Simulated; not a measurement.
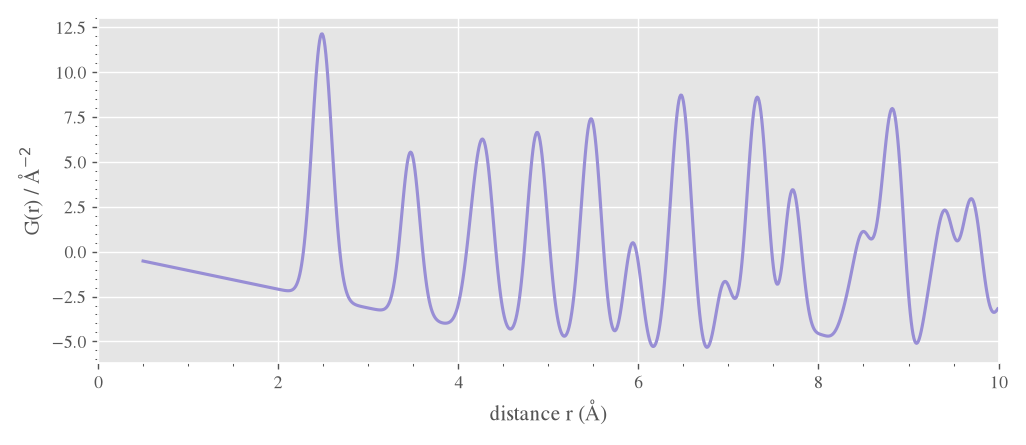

Simulated neutron pair distribution function, G(r) = R(r)/r − 4πρ₀r, summed over the atomic distances of the structure with each pair weighted by the product of the tabulated coherent neutron scattering lengths (natural isotope mix where the element has one); every distance is a Gaussian of σ = 0.10 Å.

Candidate polymorphs:

A. 
```
CELL_PARAMETERS angstrom
2.43858 0.00000 0.00000
0.00000 7.95245 0.00000
0.00000 0.00000 2.47828
ATOMIC_POSITIONS crystal
Cu 0.00000 0.86614 0.25000
Cu 0.50000 0.63386 0.75000
Cu 0.50000 0.36614 0.25000
Cu 0.00000 0.13386 0.75000
```

B. 
```
Cu
1.0
     2.55972    0.00000    0.00000
    -1.27986    2.21678    0.00000
     0.00000    0.00000   18.96329
Cu
9
Cartesian
  0.0000 0.0000 0.0000
  0.0000 1.4779 16.8586
  0.0000 0.0000 14.7469
  1.2799 0.7389 6.3211
  0.0000 0.0000 4.2164
  1.2799 0.7389 2.1047
  0.0000 1.4779 12.6422
  1.2799 0.7389 10.5375
  0.0000 1.4779 8.4258
```

Origins: A, the end point of a relaxation with DFT r2SCAN, scalar-relativistic, plane waves, PAW; B, coordinates from a relaxation with DFT PBE, scalar-relativistic, plane waves, PAW; the starting structure was generated, so it need not be a known form of this composition.

**From which structure was the curve computed?**

Candidate A, Cu, Cmcm (first clear peaks at 2.49 Å (Cu–Cu) and 3.47 Å (Cu–Cu)). B would give first clear peaks at 2.56 Å (Cu–Cu) and 3.63 Å (Cu–Cu).

Wall times: PBE cell relaxation (3 atoms), 4.2 min; r2SCAN cell relaxation (2 atoms), 6.6 min. They ran on one thread (processor not recorded). This isn't a like-for-like benchmark. The program was a development build.
